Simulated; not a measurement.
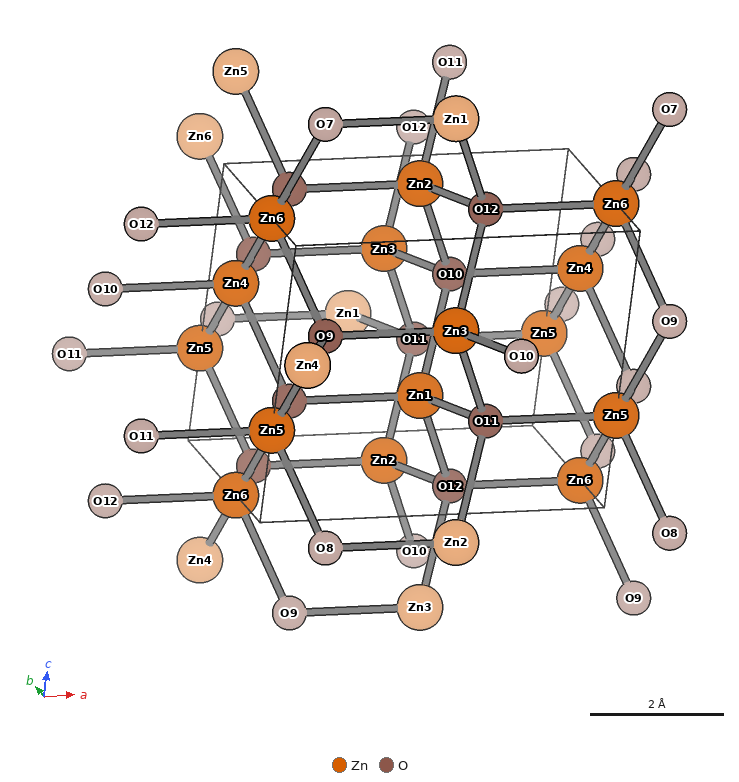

**Figure 1.** The input geometry (ball-and-stick view of the cell of the calculation, seen slightly off an axis; neighbours outside the cell are drawn fainter; atoms are numbered from 1 in the order of the input).

**Run report: ZnO, geometry relaxation**

The run: geometry relaxation of ZnO (P6₃mc, 12 atoms in the cell). Method and program: DFT PBE, scalar-relativistic, plane waves, PAW, no spin polarisation.

The structure derives from a Materials Project entry. It belongs to a series of runs on one base structure; here: 0 of 6 Zn sites taken by Hg, cell and atoms relaxed. Figures and captions count atoms from 1; the log counts them from 0 in places.

What the program printed
```
Engine: dft, aarch64-unknown-linux-gnu
Pseudopotentials: kind: paw
Pseudopotential: Zn, paw, valence charge 12, recommended cutoff 420 eV (normal), Zn.paw
Pseudopotential: O, paw, valence charge 6, recommended cutoff 420 eV (normal), O.paw
Functional definition: PBE
  parameter kappa = 0.804
  parameter beta = 0.06672455060314922
  exchange = pbe_x(kappa = kappa, mu = beta*pi^2/3)
  correlation = pbe_c(beta = beta)
Crystal: 12 atoms, lattice volume = 147.897 Å³
Basis set: ecut = 420 eV, 2885 PW (Γ), exchange–correlation on 72×80×80 points (8 copies of the dense FFT grid, shifted against one another)
Bands: 66, of which v1, the nominal top of the filled ones, is band 54 counted from 1 (53 counted from 0)
Symmetry: 36 space group operations
Space group: P63mc (ITA 186), of the structure as read, at distance tolerance 5.3e-5 Å
k-points: 28 of 216 (time reversal used)
Non-local potential: Zn, projectors of the file, l = 0: 2, l = 1: 2, l = 2: 3, l = 3: 1
Non-local potential: O, projectors of the file, l = 0: 2, l = 1: 2, l = 2: 1
PAW form: soft (Blöchl's): semilocal exchange-correlation on the pseudo side does not see the compensation charge
PAW one-centre angular grid: Zn, 590 points (default); XC on 64 Gauss nodes
PAW one-centre angular grid: O, 110 points (default); XC on 64 Gauss nodes
Initial density: superposition of atomic densities (neutral atoms: chi_scale 0, normalization atom), corrected by the library's trained network
Initial wavefunctions: pseudopotential atomic-orbital guess
Functional: x = pbe(κ = 0.804, μ = 0.2195149727645171), c = pbe(β = 0.06672455060314922)
SCF iter   1: F=—  HF=-23321.073941 eV  |F-HF|=—  |Δ(HF+E_count)|=         —  Δρ=6.10e-4  dr2=1.77e-4  ethr=1.77e-3  ⟨swp⟩=5.7  Hψ=6537  notcnv=0  defer=18
preconditioner: auto → Resta (q_TF=auto, 2.589 Å⁻¹)  ε∞=7.5  [insulator: Δε(μ)=0.743 eV  Ē_g=12.422 eV  σ=0.100 eV  W_gap=1.00  n_scr=46 (ndim 8)  ℏωp=31.7 eV  f_vac=0.041  D(μ)=0.00/eV (n_scr^D=0)  ε∞_Penn≈7.5]
SCF iter   2: F=—  HF=-23321.078605 eV  |F-HF|=—  |Δ(HF+E_count)|=   4.66e-3  Δρ=4.52e-4  dr2=1.13e-4  ethr=1.64e-7  ⟨swp⟩=3.0  Hψ=4704  notcnv=0  defer=31
SCF iter   3: F=—  HF=-23321.078766 eV  |F-HF|=—  |Δ(HF+E_count)|=   1.61e-4  Δρ=2.65e-4  dr2=4.27e-5  ethr=1.05e-7  ⟨swp⟩=2.0  Hψ=3021  notcnv=0  defer=31
SCF iter   4: F=—  HF=-23321.078999 eV  |F-HF|=—  |Δ(HF+E_count)|=   2.33e-4  Δρ=1.00e-4  dr2=9.86e-6  ethr=3.95e-8  ⟨swp⟩=2.0  Hψ=3191  notcnv=0  defer=31
SCF iter   5: F=—  HF=-23321.078998 eV  |F-HF|=—  |Δ(HF+E_count)|=   1.29e-6  Δρ=3.37e-5  dr2=1.31e-6  ethr=9.13e-9  ⟨swp⟩=2.0  Hψ=3182  notcnv=0  defer=31
SCF iter   6: F=—  HF=-23321.078998 eV  |F-HF|=—  |Δ(HF+E_count)|=   4.97e-7  Δρ=1.11e-5  dr2=1.24e-7  ethr=1.21e-9  ⟨swp⟩=2.0  Hψ=3168  notcnv=0  defer=31
SCF iter   7: F=-23321.078998 eV  HF=-23321.078998 eV  |F-HF|=2.67e-9  |Δ(HF+E_count)|=   3.41e-7  Δρ=4.39e-6  dr2=2.18e-8  ethr=9.26e-11  ⟨swp⟩=11.8  Hψ=12734  notcnv=0
SCF 1 converged in 7 iterations: F = -23321.078998 eV  dr2 = 2.18e-8
  greatest PAW one-centre occupation: 0.987 electrons in one spin orbital (limit 2), on the Zn atom at site 5 (counted from 0), in its partial waves of l = 2
relax step   1: F+E_penalty+E_count = -23321.07899838 eV  Δ(F+E_penalty+E_count) = +0.000e0 eV  max|allowed force component| = 2.985e-4 eV/Å  Δτ_max = 0.0000 Å  P = +0.019 GPa  Ω = 147.897 Å³  (7 SCF iters, dr2 threshold 1.00e-7 eV, accepted)
Initial density: handed on by an earlier stage of this run
Initial wavefunctions: pseudopotential atomic-orbital guess (no wavefunctions were taken with the density)
iter 1 solved again at ethr=8.83e-8 eV; its pass at ethr=3.10e-3 eV (dr2=9.54e-5 eV) is discarded
SCF iter   1: F=—  HF=-23321.078939 eV  |F-HF|=—  |Δ(HF+E_count)|=         —  Δρ=7.28e-6  dr2=2.33e-8  ethr=8.83e-8  ⟨swp⟩=3.1  Hψ=11612  notcnv=0
eigensolver tolerance schedule: the retry pair's looser diagonalisation over-reported the residual by 4091.12 of it (diagonalisation noise at 0.13 of the residual, at the tolerance the schedule requests for it); recorded, not acted on — ethr = c·dr2/N_el stays at c = 1.0e-1
preconditioner: auto → Resta (q_TF=auto, 2.589 Å⁻¹)  ε∞=7.5  [insulator: Δε(μ)=0.744 eV  Ē_g=12.419 eV  σ=0.100 eV  W_gap=1.00  n_scr=46 (ndim 8)  ℏωp=31.7 eV  f_vac=0.041  D(μ)=0.00/eV (n_scr^D=0)  ε∞_Penn≈7.5]
SCF iter   2: F=—  HF=-23321.078998 eV  |F-HF|=—  |Δ(HF+E_count)|=   5.94e-5  Δρ=4.59e-6  dr2=1.59e-8  ethr=2.16e-11  ⟨swp⟩=3.1  Hψ=4763  notcnv=0
SCF iter   3: F=—  HF=-23321.078998 eV  |F-HF|=—  |Δ(HF+E_count)|=   5.42e-9  Δρ=2.88e-6  dr2=5.12e-9  ethr=1.47e-11  ⟨swp⟩=2.5  Hψ=3269  notcnv=0
SCF iter   4: F=—  HF=-23321.078998 eV  |F-HF|=—  |Δ(HF+E_count)|=   7.59e-9  Δρ=1.22e-6  dr2=1.60e-9  ethr=4.74e-12  ⟨swp⟩=2.0  Hψ=3036  notcnv=0
SCF iter   5: F=-23321.078998 eV  HF=-23321.078998 eV  |F-HF|=5.09e-11  |Δ(HF+E_count)|=   1.10e-9  Δρ=5.15e-7  dr2=2.34e-10  ethr=1.00e-12  ⟨swp⟩=6.8  Hψ=9971  notcnv=0
SCF 2 converged in 5 iterations: F = -23321.078998 eV  dr2 = 2.34e-10
relax step   2: F+E_penalty+E_count = -23321.07899840 eV  Δ(F+E_penalty+E_count) = -1.401e-8 eV  max|allowed force component| = 3.017e-4 eV/Å  Δτ_max = 0.0000 Å  P = +0.019 GPa  Ω = 147.897 Å³  stress off target by 2.12e-2 GPa  SCF on the basis re-selected at this cell (its energy is not comparable with the rows above)  (5 SCF iters)
```

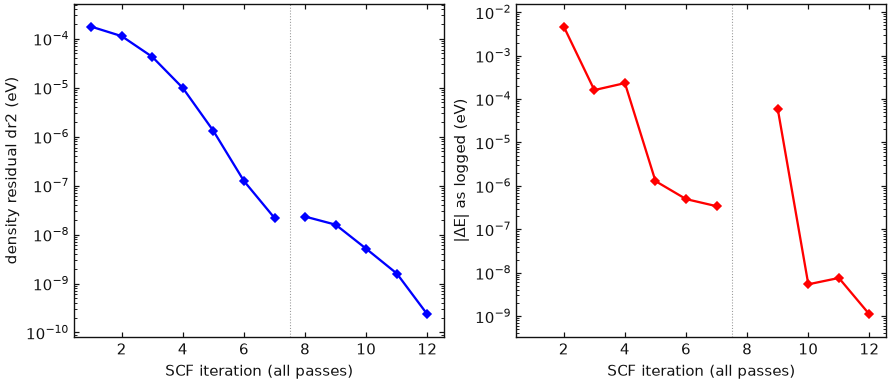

**Figure 2.** Convergence of the self-consistent field: density residual dr2 and size of the energy change against the SCF iteration. The dotted lines part the SCF passes of the relaxation: geometry steps, rejected trials and re-solves on a re-selected basis. The passes take 7 and 5 iterations.

```
basis re-selected at this cell: Δ(F+E_penalty+E_count) = -1.401e-8 eV, ΔP = +0.000 GPa vs the last step (what re-selecting the basis moved, of the pressure what is left beyond the Pulay correction that the steps carried, after the strain that the cell walked since its last selection, with what the two solves' SCF thresholds leave and, on support functions, any second-order correction that the steps lacked; it is no measure of the basis error at this ecutwfc). This SCF's stress stands 2.12e-2 GPa from its target on what of the cell is left free (relax.cell.stress_tol is 1.50e-1 GPa) and its largest allowed force component is 3.02e-4 eV/Å (relax.f_tol is 1.50e-2 eV/Å): within both
SCF converged after 5 iterations
Free energy (F): -23321.078998 eV
Harris-Foulkes:  -23321.078998 eV  (|F-HF|=5.09e-11)
Internal energy: -23321.078998 eV  (E = F + TS)
E sigma→0 (E₀):  -23321.078998 eV
Fermi energy:    7.086385 eV
--- Per-component energies (eV) ---
  E_band       = 152.800981
  E_kinetic    = 1830.134579
  E_local      = -12167.759359  (includes V_loc(G=0)·N_el)
  E_nonlocal   = 4005.759528
  E_hartree    = 4995.704549
  E_xc         = -1257.908920
  E_vxc        = -866.897506  (∫ρ·V_xc dr)
  E_paw        = -11942.046977  (= ΣΔE_a)
  E_vpaw       = -2639.856649  (= ΣTr[D̂ρ^β])
  E_aug_tail   = 0.012480  (compensation charges beyond the density's cutoff)
  E_ewald      = -8784.974877
  E_smearing   = -0.000000  (= −TS)
  E_closure    = 0.000000  (closes the sum)
  Σ components = -23321.078998   (vs F -23321.078998, Δ=0.00e0)
--- Forces (eV/Å), atoms counted from 1 ---
  atom   1  Zn     0.00000000    -0.00000000     0.00030114
  atom   2  Zn     0.00000000    -0.00000000     0.00030114
  atom   3  Zn     0.00000000    -0.00000000     0.00030114
  atom   4  Zn    -0.00000000     0.00000000     0.00030114
  atom   5  Zn    -0.00000000     0.00000000     0.00030114
  atom   6  Zn     0.00000000     0.00000000     0.00030114
  atom   7  O      0.00000000     0.00000000    -0.00030232
  atom   8  O     -0.00000000     0.00000000    -0.00030232
  atom   9  O     -0.00000000     0.00000000    -0.00030232
  atom  10  O      0.00000000    -0.00000000    -0.00030232
  atom  11  O      0.00000000    -0.00000000    -0.00030232
  atom  12  O      0.00000000    -0.00000000    -0.00030232
  max |Σ_I F_I| component: 7.07e-6 eV/Å
--- Stress (GPa, compression-positive) ---
        0.017810      -0.000000       0.000000
       -0.000000       0.017810       0.000000
        0.000000       0.000000       0.021233
  P = ⅓ Tr σ = 0.0190 GPa (0.190 kbar)
--- Band table (eV; the first three rows and the last of 28) ---
  k-point 0: bands = ["-11.0934", "-10.4242", "-10.3021", "-10.3021", "-10.3021", "-10.3021", "1.1348", "1.1348", "1.1640", "1.1640", "1.2035", "1.3426", "1.3457", "1.3457", "1.5187", "1.5187", "1.5187", "1.5187", "1.8829", "1.8829", "2.1031", "2.1031", "2.1031", "2.1031", "2.1788", "2.1788", "2.2384", "2.2384", "2.2962", "2.2962", "2.3585", "2.3585", "2.3585", "2.3585", "2.4304", "2.4304", "2.6973", "3.0890", "3.0890", "3.2378", "3.2378", "3.2378", "3.2378", "4.8724", "4.8724", "4.8724", "4.8724", "5.0624", "5.0624", "5.9593", "5.9593", "6.6302", "6.7095", "6.7095", "7.4537", "11.8240", "14.2104", "14.2104", "14.2104", "14.2104", "14.3832", "14.3832", "14.7862", "14.7946", "14.7946", "17.3046"]
  k-point 1: bands = ["-11.0458", "-10.4029", "-10.3955", "-10.3722", "-10.2608", "-10.2531", "1.1152", "1.1170", "1.1369", "1.1872", "1.2348", "1.3374", "1.3850", "1.3859", "1.4121", "1.4158", "1.5863", "1.6209", "1.6292", "1.6628", "1.9270", "1.9501", "1.9984", "2.1232", "2.1443", "2.2196", "2.2252", "2.2273", "2.2352", "2.2937", "2.4344", "2.4740", "2.4781", "2.4899", "2.5050", "2.5815", "2.6864", "2.9783", "3.0951", "3.3601", "3.3696", "3.4088", "3.6254", "4.3702", "4.5228", "5.1049", "5.2729", "5.3095", "5.3703", "5.6469", "5.8108", "6.1406", "6.5730", "6.6422", "8.1567", "12.1988", "13.1132", "13.4073", "14.3075", "14.3366", "14.3582", "14.7901", "14.8808", "14.9566", "15.0093", "17.1928"]
  k-point 2: bands = ["-10.9147", "-10.5461", "-10.4317", "-10.3484", "-10.2502", "-10.2476", "1.0303", "1.0339", "1.1390", "1.1557", "1.2127", "1.2974", "1.3279", "1.3470", "1.3889", "1.4552", "1.5045", "1.5504", "1.6156", "1.7380", "1.8172", "1.8433", "1.9433", "1.9593", "2.1245", "2.1765", "2.2337", "2.2627", "2.2755", "2.3553", "2.4424", "2.4752", "2.4971", "2.5367", "2.6088", "2.6598", "2.7140", "2.9346", "3.0418", "3.3221", "3.8539", "3.9061", "3.9979", "4.3303", "4.4282", "4.9564", "5.1799", "5.3734", "5.6439", "5.6663", "5.7328", "5.7451", "6.3987", "6.4282", "9.2358", "11.7743", "12.6675", "13.0744", "13.8398", "14.2730", "14.2877", "14.8076", "15.0255", "15.1962", "15.3435", "17.1376"]
  k-point 27: bands = ["-10.4542", "-10.4542", "-10.4542", "-10.4542", "-10.4542", "-10.4542", "0.8389", "0.8389", "0.8389", "0.8389", "0.8389", "0.8389", "1.5257", "1.5257", "1.5257", "1.5257", "1.5257", "1.5257", "1.5328", "1.5328", "1.5328", "1.5328", "1.5328", "1.5328", "2.3773", "2.3773", "2.3773", "2.3773", "2.3773", "2.3773", "2.3933", "2.3933", "2.3933", "2.3933", "2.3933", "2.3933", "3.6973", "3.6973", "3.6973", "3.6973", "3.6973", "3.6973", "5.3710", "5.3710", "5.3710", "5.3710", "5.3710", "5.3710", "5.5613", "5.5613", "5.5613", "5.5613", "5.5613", "5.5613", "11.9030", "11.9030", "11.9030", "11.9030", "11.9030", "11.9030", "15.4830", "15.4830", "15.4830", "15.4830", "15.4830", "15.4830"]
--- Relaxed structure (1 steps of the walk, 1 accepted, 1 SCFs on fresh bases) ---
  F+E_penalty+E_count = -23321.07899840 eV   max|allowed force component| = 3.017e-4 eV/Å   (the final SCF, on the basis selected at the relaxed cell)
  cell:  # Å, volume = 147.8970 Å³
    - [0.0, 0.0, -5.2932331839]
    - [-4.9190861763111675, -2.8400357279691506, 0.0]
    - [7.886753788846932e-11, 5.680071456074904, 0.0]
  atoms:
    - { symbol: Zn, position: [0.49939558929999994, 0.33333333333333326, 0.33333333333333326] }
    - { symbol: Zn, position: [0.49939558929999994, 0.6666666666666666, 0.9999999999999998] }
    - { symbol: Zn, position: [0.49939558929999994, 0.9999999999999999, 0.6666666666666665] }
    - { symbol: Zn, position: [0.9993955892999999, 0.6666666666666665, 0.6666666666666665] }
    - { symbol: Zn, position: [0.9993955892999999, 0.0, 0.33333333333333326] }
    - { symbol: Zn, position: [0.9993955892999999, 0.3333333333333333, 0.9999999999999998] }
    - { symbol: O, position: [0.12029441069999998, 0.33333333333333326, 0.33333333333333326] }
    - { symbol: O, position: [0.12029441069999998, 0.6666666666666666, 0.9999999999999998] }
    - { symbol: O, position: [0.12029441069999998, 0.9999999999999999, 0.6666666666666665] }
    - { symbol: O, position: [0.6202944106999999, 0.6666666666666665, 0.6666666666666665] }
    - { symbol: O, position: [0.6202944106999999, 0.0, 0.33333333333333326] }
    - { symbol: O, position: [0.6202944106999999, 0.3333333333333333, 0.9999999999999998] }
```

Trajectory as extended XYZ (Å, eV, eV/Å), 2 frames, from step=1 to step=2
```
12
Lattice="0.0000 0.0000 -5.2932 -4.9191 -2.8400 0.0000 0.0000 5.6801 0.0000" Properties=species:S:1:pos:R:3:forces:R:3 step=1 energy=-23321.07900 pressure_GPa=0.02
Zn   -1.6397    0.9467   -2.6434    0.0000   0.0000   0.0003
Zn   -3.2794    3.7867   -2.6434    0.0000   0.0000   0.0003
Zn   -4.9191    0.9467   -2.6434    0.0000   0.0000   0.0003
Zn   -3.2794    1.8934   -5.2900    0.0000   0.0000   0.0003
Zn    0.0000    1.8934   -5.2900    0.0000   0.0000   0.0003
Zn   -1.6397    4.7334   -5.2900    0.0000   0.0000   0.0003
O    -1.6397    0.9467   -0.6367    0.0000   0.0000  -0.0003
O    -3.2794    3.7867   -0.6367    0.0000   0.0000  -0.0003
O    -4.9191    0.9467   -0.6367    0.0000   0.0000  -0.0003
O    -3.2794    1.8934   -3.2834    0.0000   0.0000  -0.0003
O     0.0000    1.8934   -3.2834    0.0000   0.0000  -0.0003
O    -1.6397    4.7334   -3.2834    0.0000   0.0000  -0.0003
12
Lattice="0.0000 0.0000 -5.2932 -4.9191 -2.8400 0.0000 0.0000 5.6801 0.0000" Properties=species:S:1:pos:R:3:forces:R:3 step=2 energy=-23321.07900 pressure_GPa=0.02
Zn   -1.6397    0.9467   -2.6434    0.0000   0.0000   0.0003
Zn   -3.2794    3.7867   -2.6434    0.0000   0.0000   0.0003
Zn   -4.9191    0.9467   -2.6434    0.0000   0.0000   0.0003
Zn   -3.2794    1.8934   -5.2900    0.0000   0.0000   0.0003
Zn    0.0000    1.8934   -5.2900    0.0000   0.0000   0.0003
Zn   -1.6397    4.7334   -5.2900    0.0000   0.0000   0.0003
O    -1.6397    0.9467   -0.6367    0.0000   0.0000  -0.0003
O    -3.2794    3.7867   -0.6367    0.0000   0.0000  -0.0003
O    -4.9191    0.9467   -0.6367    0.0000   0.0000  -0.0003
O    -3.2794    1.8934   -3.2834    0.0000   0.0000  -0.0003
O     0.0000    1.8934   -3.2834    0.0000   0.0000  -0.0003
O    -1.6397    4.7334   -3.2834    0.0000   0.0000  -0.0003
```

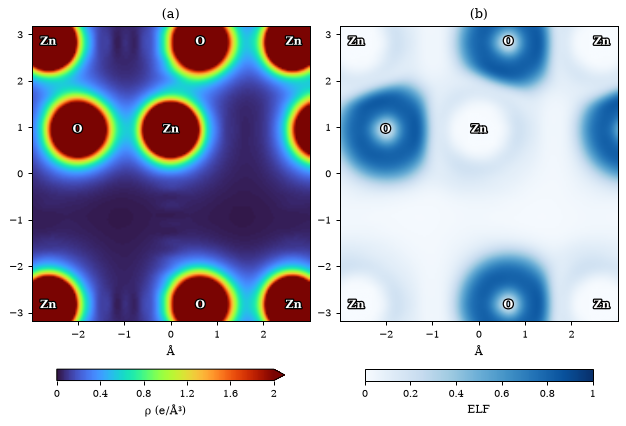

**Figure 3.** (a) valence pseudo-density; (b) ELF on the (010) plane of the calculation cell. The section cuts through Zn and O sites. Zn–O (2.00 Å): ρ is about 0.57 e/Å³ halfway; the ELF is about 0.25 at the midpoint. Away from the nuclei the density in this plane falls to 0.02 e/Å³ at its lowest. In a PAW calculation such maps are meaningful between the atoms, not at the nuclei.

This output came from the following input.

Input
```yaml
crystal:
  lattice:
    - [0.0, 0.0, -5.2932331839]
    - [-4.9190861763, -2.840035728, 0.0]
    - [1.0e-10, 5.6800714561, 0.0]
  atoms:
    - { symbol: Zn, position: [0.4993955893, 0.3333333333, 0.3333333333] }
    - { symbol: Zn, position: [0.4993955893, 0.6666666667, 1.0] }
    - { symbol: Zn, position: [0.4993955893, 1.0, 0.6666666667] }
    - { symbol: Zn, position: [0.9993955893, 0.6666666667, 0.6666666667] }
    - { symbol: Zn, position: [0.9993955893, 0.0, 0.3333333333] }
    - { symbol: Zn, position: [0.9993955893, 0.3333333333, 1.0] }
    - { symbol: O, position: [0.1202944107, 0.3333333333, 0.3333333333] }
    - { symbol: O, position: [0.1202944107, 0.6666666667, 1.0] }
    - { symbol: O, position: [0.1202944107, 1.0, 0.6666666667] }
    - { symbol: O, position: [0.6202944107, 0.6666666667, 0.6666666667] }
    - { symbol: O, position: [0.6202944107, 0.0, 0.3333333333] }
    - { symbol: O, position: [0.6202944107, 0.3333333333, 1.0] }
basis:
  ecutwfc: 420
kpoints:
  mp_grid: { grid: [6, 6, 6] }
hamiltonian:
  xc: pbe
scf:
  occupations: { method: gaussian, width: 0.1 }
output:
  forces: true
  stress: true
  eigenvalues: true
  write_density: true
  write_potential: true
  elf: true
  volumetric_format: npy
relax:
  adjacent_minimum: "off"
  f_tol: 0.015
  max_steps: 60
  cell: { stress_tol: 0.15 }
```

Command:
```bash
dft run input.yaml --threads 2 --pin off --max-ram 5120MiB --backend cpu --events-out ev --progress --plain --runs-dir out
```

Summary

| quantity | value |
| --- | --- |
| outcome | converged |
| space group (tolerance 0.01 Å) | P6₃mc (186) |
| electrons treated | 108 |
| free energy | −23321.0790 eV |
| Fermi energy | 7.086 eV |
| gap on the k-point mesh | 0.74 eV |
| pressure | 0.02 GPa |
| final volume | 147.90 Å³ |
| largest force (length of the vector) at the end | under 0.001 eV/Å |
| final cell | a = 5.293 Å, b = 5.680 Å, c = 5.680 Å, α = 120.00°, β = 90.00°, γ = 90.00° |
| hardware | 2 threads of Arm Neoverse V1, 24 GiB of memory available, shared host |
| wall time | 39 s (CPU time 78 s) |
| peak memory | 0.52 GiB |
